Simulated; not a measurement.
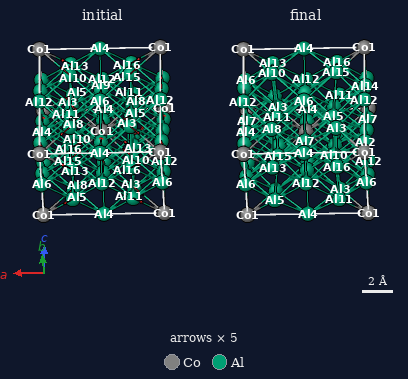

The structure of a defect cell of composition Al15Co (coarse preliminary run) before (left) and after (right) a relaxation, at one scale. The red arrows give the displacements, magnified 5 times.

The picture is a ball-and-stick view of the conventional cell (2 times the calculation's cell), seen from a free direction. Lengths and directions refer to the drawn axes.

Case: Co on a Al site (a), charge +0, atoms relaxed at the host's cell.

Theory: DFT PBE, scalar-relativistic, plane waves, PAW.

The input:
```yaml
crystal:
  lattice:
    - [-4.0416209214, -4.0416209214, 4.0416209214]
    - [4.0416209214, 4.0416209214, 4.0416209214]
    - [-4.0416209214, 4.0416209214, -4.0416209214]
  atoms:
    - { symbol: Co, position: [0.0, 0.0, 0.0], spin: 3.0 }
    - { symbol: Al, position: [0.25, 0.0, 0.75] }
    - { symbol: Al, position: [0.0, 0.25, 0.75] }
    - { symbol: Al, position: [0.5, 0.0, 0.5] }
    - { symbol: Al, position: [0.25, 0.25, 0.5] }
    - { symbol: Al, position: [0.0, 0.5, 0.5] }
    - { symbol: Al, position: [0.75, 0.0, 0.25] }
    - { symbol: Al, position: [0.5, 0.25, 0.25] }
    - { symbol: Al, position: [0.25, 0.5, 0.25] }
    - { symbol: Al, position: [0.0, 0.75, 0.25] }
    - { symbol: Al, position: [0.75, 0.25, 0.0] }
    - { symbol: Al, position: [0.5, 0.5, 0.0] }
    - { symbol: Al, position: [0.25, 0.75, 0.0] }
    - { symbol: Al, position: [0.75, 0.5, 0.75] }
    - { symbol: Al, position: [0.5, 0.75, 0.75] }
    - { symbol: Al, position: [0.75, 0.75, 0.5] }
basis:
  ecutwfc: 420
  xc_grid: 2
kpoints:
  mp_grid: { grid: [1, 1, 1], shift: [0.0, 0.0, 0.0] }
hamiltonian:
  xc: pbe
scf:
  occupations: { method: gaussian, width: 0.1 }
output:
  forces: true
  stress: false
  eigenvalues: true
  populations: true
magnetization:
  spin_polarized: true
relax:
  adjacent_minimum: "off"
  f_tol: 0.025
  max_steps: 45
```

Launched with:
```bash
dft run input.yaml --threads 4 --pin off --max-ram 8192MiB --backend cpu --events-out ev --progress --plain --runs-dir out
```

**Summarise the run.**

The largest moves, 0.19 Å, are those of 12 atoms (Al2, Al3, Al5, Al7 and others). Al10 goes along [1 0 1]. Co stays in place. The cell stays as it was. Among the contacts that change: Al10–Al11 2.858 → 3.063 Å, Al11–Al12 2.858 → 3.051 Å, Al10–Al13 2.858 → 2.665 Å, Co1–Al10 2.858 → 2.665 Å. The energy falls by 1.121 eV per cell of the calculation in 3 accepted moves (5 points after the start). Largest force component: 0.59 eV/Å at the start, 0.0062 eV/Å at the end. The line search rejected the trial step at point 2 of the run, counted from 0. 1 step only repeated the SCF at the same geometry. Cost: 10 s on 4 threads of Arm Neoverse N1 (shared host), peak memory 0.44 GiB.

Limits of the set-up: the k-point mesh may be coarse for a cell with partly filled bands; the periodic images lie only 7.0 Å apart, so the values are limited by the cell's size.
